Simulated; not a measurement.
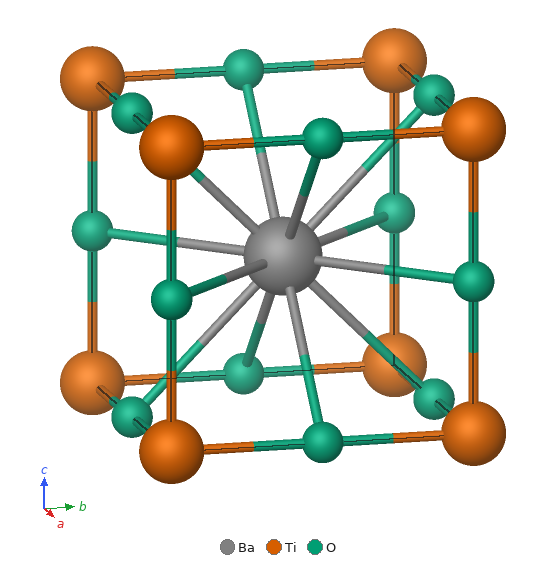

Drawn in the ball-and-stick manner and seen slightly off an axis. The outline marks the conventional unit cell.

BaTiO₃, cubic perovskite, space group Pm-3m (No. 221), a = 3.994 Å, b = 3.994 Å, c = 3.994 Å, α = 90.00°, β = 90.00°, γ = 90.00°. It goes back to a structure listed in the Materials Project. Earlier steps of the study may have refined or changed the cell and positions. The program was used for an electronic-structure calculation on it.

This one geometry was computed with an electronic-structure code (DFT, plane waves, PAW) at six levels of theory: HSE06, r2SCAN0, dielectric-dependent PBE0 (fraction 1/eps_inf of PBE), PBE with spin-orbit coupling, PBE0 and LDA. It was relaxed beforehand with r2SCAN.

Question: Which level gives the highest pressure at this volume, and what does that say about its equilibrium volume?

Answer: Highest: PBE with spin-orbit coupling (3.2 GPa), which points to the largest equilibrium volume. Lowest, with the smallest volume: LDA (-8.0 GPa). Levels within 0.5 GPa of each other can't be told apart.

Question: How does the band gap change with the level of theory?

Answer: LDA: a gap of 1.74 eV, indirect; PBE with spin-orbit coupling: a gap of 1.81 eV, indirect; dielectric-dependent PBE0 (fraction 1/eps_inf of PBE): a gap of 3.06 eV, indirect; HSE06: a gap of 3.21 eV, indirect; PBE0: a gap of 3.95 eV, indirect; r2SCAN0: a gap of 4.24 eV, indirect.

Question: Collect the results in a table.

Answer:
| level | cutoff (eV) | k-mesh of the run's cell | gap (eV) | pressure (GPa) |
| --- | --- | --- | --- | --- |
| HSE06 | 420 | 4×4×4 | 3.21 | -2.3 |
| r2SCAN0 | 500 | 4×4×4 | 4.24 | -3.9 |
| dielectric-dependent PBE0 (fraction 1/eps_inf of PBE) | 420 | 4×4×4 | 3.06 | -0.2 |
| PBE with spin-orbit coupling | 420 | 6×6×6 | 1.81 | 3.2 |
| PBE0 | 420 | 4×4×4 | 3.95 | -2.4 |
| LDA | 420 | 6×6×6 | 1.74 | -8.0 |

Gaps are taken on the k-mesh, the band path or extra points of each run.

Run times: 6 timed runs behind this (inputs of 5 atoms) took 1.2 to 51 s of wall time each (median 21 s), on 2 threads of AMD EPYC 7R13 (Zen 3), plus one NVIDIA H100 GPU for 5 of the runs. Of these: LDA single point, 1.2 s on 2 threads; PBE0 single point, 22 s on one NVIDIA H100 GPU, with 2 threads; r2SCAN0 single point, 41 s on one NVIDIA H100 GPU, with 2 threads; HSE06 single point, 51 s on one NVIDIA H100 GPU, with 2 threads. Each time covers all that its run computed. The hosts were shared, so the times are rough. The program was a development build.
